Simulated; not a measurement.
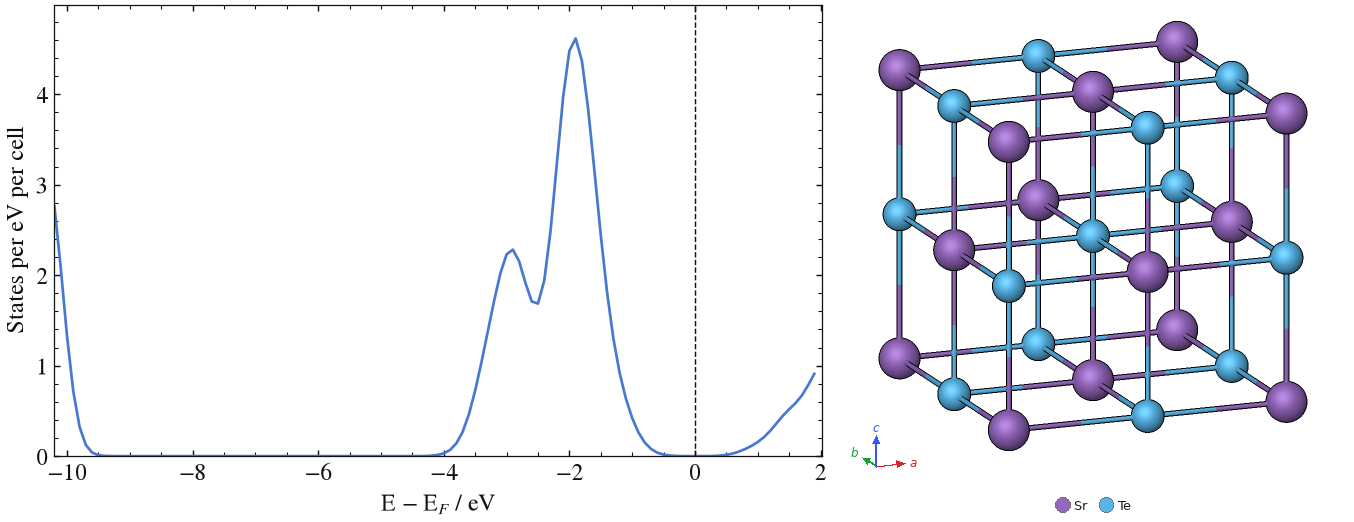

Density of states of rocksalt SrTe, space group Fm-3m, 2 atoms in the primitive cell, relaxed with r2SCAN (cubic a = 6.705 Å), beside the structure. Method: PBE, built-in PAW set, no spin polarisation, no spin-orbit coupling, 6×6×6 k mesh, 420 eV cutoff, Fermi-Dirac smearing of 0.02 eV. Energies are counted from the Fermi level. The DOS curve is built from the levels of the k mesh with Gaussians 0.55 eV wide, which also blur the band edges; ripples of that width can come from the mesh.

There is a gap; over the k points computed it is 1.77 eV (indirect; the smallest direct gap on the k mesh is 2.49 eV). Within the window shown, the tallest peak of the filled states lies 1.0 eV under the valence-band top, at about 4.6 states per eV and cell.

Spin-orbit coupling is left out, which matters for Te. LDA, GGA and most meta-GGA functionals understate gaps.

Timing: the PBE band structure behind this (2 atoms in its input) took 1.5 s of wall time on 2 threads of AMD EPYC 7R13 (Zen 3). The host was shared with other jobs. The program was a development build.
